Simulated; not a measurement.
# ZrSiO$_{4}$: what the fields show

The calculation's input:

```
crystal:
  lattice:
    - [0.0, 6.6775195375, 0.0]
    - [-6.6775195375, 0.0, 0.0]
    - [3.3387597687, -3.3387597687, 9.0352168343]
  atoms:
    - { symbol: Zr, position: [0.3333333333, 0.3333333333, 0.6666666667] }
    - { symbol: Zr, position: [0.0, 0.0, 0.0] }
    - { symbol: Zr, position: [0.6666666667, 0.6666666667, 0.3333333333] }
    - { symbol: Zr, position: [0.5833333333, 0.0833333333, 0.1666666667] }
    - { symbol: Zr, position: [0.25, 0.75, 0.5] }
    - { symbol: Zr, position: [0.9166666667, 0.4166666667, 0.8333333333] }
    - { symbol: Si, position: [0.5, 0.5, 0.0] }
    - { symbol: Si, position: [0.1666666667, 0.1666666667, 0.3333333333] }
    - { symbol: Si, position: [0.8333333333, 0.8333333333, 0.6666666667] }
    - { symbol: Si, position: [0.0833333333, 0.5833333333, 0.1666666667] }
    - { symbol: Si, position: [0.75, 0.25, 0.5] }
    - { symbol: Si, position: [0.4166666667, 0.9166666667, 0.8333333333] }
    - { symbol: O, position: [0.2561285, 0.4398883867, 0.8797767734] }
    - { symbol: O, position: [0.9227951667, 0.1065550534, 0.2131101067] }
    - { symbol: O, position: [0.5894618333, 0.77322172, 0.54644344] }
    - { symbol: O, position: [0.02322172, 0.3394618333, 0.04644344] }
    - { symbol: O, position: [0.6898883867, 0.0061285, 0.3797767734] }
    - { symbol: O, position: [0.3565550534, 0.6727951667, 0.7131101067] }
    - { symbol: O, position: [0.02322172, 0.7069816067, 0.04644344] }
    - { symbol: O, position: [0.6898883867, 0.3736482734, 0.3797767734] }
    - { symbol: O, position: [0.3565550534, 0.0403149401, 0.7131101067] }
    - { symbol: O, position: [0.2903149401, 0.1065550534, 0.2131101067] }
    - { symbol: O, position: [0.9569816067, 0.77322172, 0.54644344] }
    - { symbol: O, position: [0.6236482734, 0.4398883867, 0.8797767734] }
    - { symbol: O, position: [0.5601116133, 0.7438715, 0.1202232266] }
    - { symbol: O, position: [0.22677828, 0.4105381667, 0.45355656] }
    - { symbol: O, position: [0.8934449466, 0.0772048333, 0.7868898933] }
    - { symbol: O, position: [0.3272048333, 0.6434449466, 0.2868898933] }
    - { symbol: O, position: [0.9938715, 0.3101116133, 0.6202232266] }
    - { symbol: O, position: [0.6605381667, 0.97677828, 0.95355656] }
    - { symbol: O, position: [0.9596850599, 0.6434449466, 0.2868898933] }
    - { symbol: O, position: [0.6263517266, 0.3101116133, 0.6202232266] }
    - { symbol: O, position: [0.2930183933, 0.97677828, 0.95355656] }
    - { symbol: O, position: [0.22677828, 0.0430183933, 0.45355656] }
    - { symbol: O, position: [0.8934449466, 0.7096850599, 0.7868898933] }
    - { symbol: O, position: [0.5601116133, 0.3763517266, 0.1202232266] }
basis:
  ecutwfc: 420
  xc_grid: 2
kpoints:
  mp_grid: { grid: [2, 2, 2], shift: [0.0, 0.0, 0.0] }
hamiltonian:
  xc: pbe
scf:
  occupations: { method: gaussian, width: 0.02 }
output:
  forces: true
  stress: true
  eigenvalues: true
  write_density: true
  write_potential: true
  elf: true
  volumetric_format: npy
```

Command:

```sh
dft run input.yaml --threads 8 --pin off --max-ram 16384MiB --backend cpu --events-out ev --progress --plain --runs-dir out
```

Space group I4₁/amd; a cell that goes back to a database of computed crystals (as listed there, or changed since), not necessarily the ambient phase.

Level of theory: DFT PBE, scalar-relativistic, plane waves, PAW.

The density is the valence pseudo-density of a PAW calculation; it isn't the true density close to the nuclei.

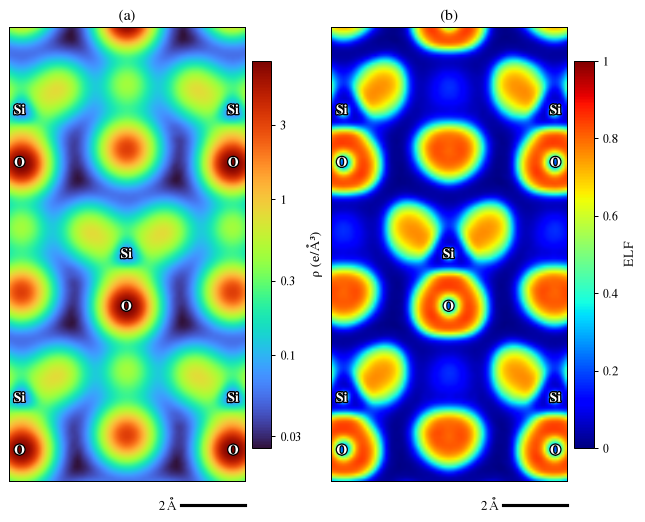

Figure 1. (a) valence electron density; (b) ELF on the (101) plane of the calculation cell.

Q: Interpret the plot.

A: The plane passes through Si and O nuclei. Atoms just off the plane (O, 0.5 Å away) can leave unmarked features too. Si–O (1.64 Å): the density is about 1.2 e/Å³ at the midpoint; the ELF peaks at about 0.85 between the atoms (a polar covalent bond). Between the atoms the lowest density in this plane is 0.03 e/Å³.

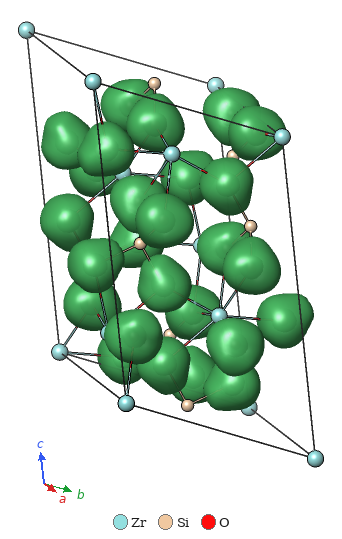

Figure 2. Isosurface of the electron localisation function at 0.7 (green), seen slightly off an axis. Core shells and regions of very low density are left out. Sticks mark near contacts.

Q: Describe the localisation domains.

A: The surface consists of 24 regions on O in which the atom's valence shell and bonds are merged, counted in one cell of 36 atoms. Any copies at cell faces, edges or corners count once.


 Zr–O (2.15 Å): the ELF peaks at about 0.85 in the valence shell of O, 0.6 Å from its nucleus, and drops to about 0.15 between the two atoms: no localised pair shows between them.

Q: Does the calculation give a band gap?

A: It is gapped, with a Kohn–Sham gap of 4.6 eV on the k-point mesh (the band edges may lie off the mesh, which would make the gap smaller).

Run time: the PBE single point behind this (36 atoms in its input) took 6.1 s of wall time on 8 threads of Arm Neoverse V1, with a peak memory of 1.4 GiB. The host was shared, so the time is rough. The program was a development build.
